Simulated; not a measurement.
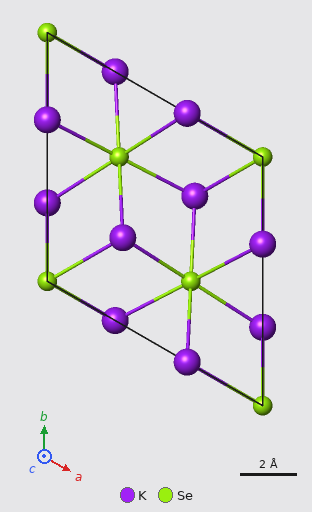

Crystalline KSe (built on the database_189 type), before the relaxation. A ball-and-stick model of the cell of the calculation, seen along the c axis.

Case: structure listed in a database for this formula (P-62m, No. 189).

Computed with DFT PBE, scalar-relativistic, plane waves, PAW.

Input file:
```yaml
crystal:
  lattice:
    - [8.9368696818, 0.0, 0.0]
    - [-4.4684348409, 7.7395561748, 0.0]
    - [0.0, 0.0, 6.05421182]
  atoms:
    - { symbol: K, position: [0.6494711, 0.0, 0.0] }
    - { symbol: K, position: [0.3505289, 0.3505289, 0.0] }
    - { symbol: K, position: [0.0, 0.6494711, 0.0] }
    - { symbol: K, position: [0.31523726, 0.0, 0.5] }
    - { symbol: K, position: [0.68476274, 0.68476274, 0.5] }
    - { symbol: K, position: [0.0, 0.31523726, 0.5] }
    - { symbol: Se, position: [0.0, 0.0, 0.19896903] }
    - { symbol: Se, position: [0.0, 0.0, 0.80103097] }
    - { symbol: Se, position: [0.33333333, 0.66666667, 0.30002218] }
    - { symbol: Se, position: [0.33333333, 0.66666667, 0.69997782] }
    - { symbol: Se, position: [0.66666667, 0.33333333, 0.69997782] }
    - { symbol: Se, position: [0.66666667, 0.33333333, 0.30002218] }
basis:
  ecutwfc: 420
kpoints:
  mp_grid: { grid: [6, 6, 6] }
hamiltonian:
  xc: pbe
scf:
  occupations: { method: gaussian, width: 0.02 }
output:
  forces: true
  stress: true
  eigenvalues: true
relax:
  adjacent_minimum: "off"
  f_tol: 0.01
  max_steps: 80
  cell: { stress_tol: 0.05 }
```

Run as
```bash
dft run input.yaml --threads 1 --pin off --max-ram 2560MiB --backend cpu --events-out ev --progress --plain --runs-dir out
```

Where does the relaxation end?

Answer. After 2 accepted moves (3 points after the start) the energy has fallen by 21.1 meV per cell of the calculation. The largest force component goes from 0.21 to 0.0044 eV/Å. The pressure goes from 0.59 to 0.01 GPa. At 1 point the geometry stayed and the basis and grid were re-selected for the new cell (energy shift of 0.2 meV per cell of the calculation at most each time). The largest moves relative to the cell, 0.005 Å, are those of 7 atoms (K1, K2, K3, Se9 and others). K2 goes along [−1 −1 0]. Largest moves by element: K 0.005 Å, Se 0.005 Å. Cell: a = b 8.937 → 9.021 Å (+0.9 %), c 6.054 → 6.093 Å (+0.6 %). Volume +2.5 %. Among the contacts that change: K4–Se7 3.355 → 3.385 Å, K4–Se10 3.294 → 3.323 Å, K1–Se10 3.426 → 3.455 Å, K1–Se7 3.356 → 3.383 Å. The space group stays P-62m (No. 189). Cost: 9 min on 1 thread of Arm Neoverse V2 (shared host), peak memory 1.1 GiB.

History of the run:

```tsv
step	E − E(0), meV/atom	largest force component, eV/Å	pressure, GPa	volume, Å³/atom	note
0	0.00	0.2107	0.59	34.896	
1	-1.51	0.0036	0.18	35.400	
2	-1.74	0.0045	0.01	35.785	
3	-1.76	0.0044	0.01	35.785	same geometry, new basis
```

After the run, drawn alike:

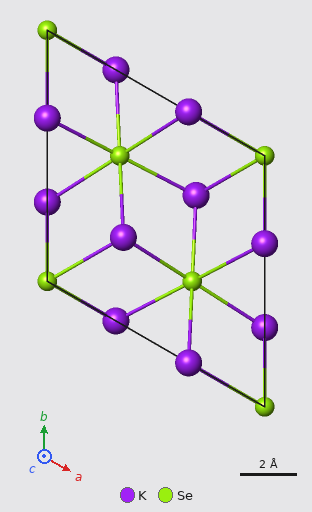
